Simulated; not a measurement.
# TiS3: the cost of one run

Program: an electronic-structure code. Level of theory: DFT PBE+D3(BJ), scalar-relativistic, plane waves, PAW. These are calculated values, not measurements.

3 further runs of the same task are left out: 2 that didn't finish, 1 set aside as unsound or not needed.

## 1. Starting point

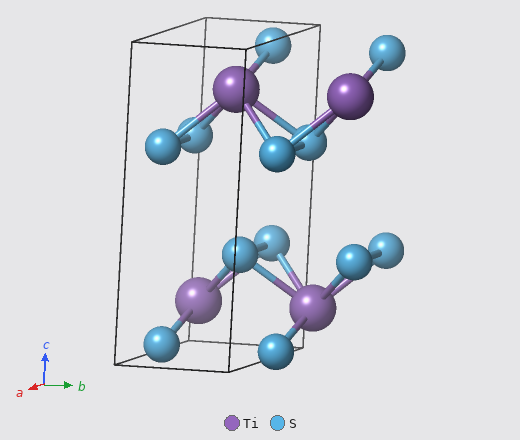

The starting structure, seen slightly off an axis (titanium purple, sulfur blue). 1×2×1 cells are drawn.

Coordinates:

```cif
data_structure
_symmetry_space_group_name_H-M 'P2_1/m'
_symmetry_Int_Tables_number 11
_cell_length_a 4.9476
_cell_length_b 3.3787
_cell_length_c 8.7479
_cell_angle_alpha 90.000
_cell_angle_beta 97.617
_cell_angle_gamma 90.000
_cell_volume 144.94
loop_
_atom_site_label
_atom_site_type_symbol
_atom_site_symmetry_multiplicity
_atom_site_Wyckoff_symbol
_atom_site_fract_x
_atom_site_fract_y
_atom_site_fract_z
_atom_site_occupancy
Ti1 Ti 2 e 0.28720 0.25000 0.15100 1
S1 S 2 e 0.46140 0.25000 0.67640 1
S2 S 2 e 0.76010 0.25000 0.05140 1
S3 S 2 e 0.88830 0.25000 0.67300 1
```

The structure comes from the Crystallography Open Database.

(A quick probe on a coarse mesh, which set the mesh and smearing, is not shown.)

## 3. Rough relaxation on the coarse mesh

input.yaml

```yaml
crystal:
  lattice:
    - [4.9476, 0.0, 0.0]
    - [0.0, 3.3787, 0.0]
    - [-1.159538379, 0.0, 8.6707107643]
  atoms:
    - { symbol: Ti, position: [0.2872, 0.25, 0.151] }
    - { symbol: Ti, position: [0.7128, 0.75, 0.849] }
    - { symbol: S, position: [0.4614, 0.25, 0.6764] }
    - { symbol: S, position: [0.5386, 0.75, 0.3236] }
    - { symbol: S, position: [0.7601, 0.25, 0.0514] }
    - { symbol: S, position: [0.2399, 0.75, 0.9486] }
    - { symbol: S, position: [0.8883, 0.25, 0.673] }
    - { symbol: S, position: [0.1117, 0.75, 0.327] }
basis:
  ecutwfc: 420
kpoints:
  mp_grid: { grid: [4, 6, 4] }
hamiltonian:
  xc: pbe
  dispersion: d3bj
scf:
  occupations: { method: gaussian, width: 0.1 }
output:
  forces: true
  stress: true
  eigenvalues: true
relax:
  adjacent_minimum: "off"
  f_tol: 0.05
  max_steps: 70
  cell: { stress_tol: 0.5 }
```

The run is started by

```console
dft run input.yaml --threads 2 --pin off --max-ram 5120MiB --backend cpu --events-out ev --progress --plain --runs-dir out
```

**Question.** How long does this run take on 2 threads of Intel Xeon Platinum 8375C at 2.90GHz (Ice Lake), shared host, and how much memory does it need?

About 38 s, with a peak of 0.58 GiB.
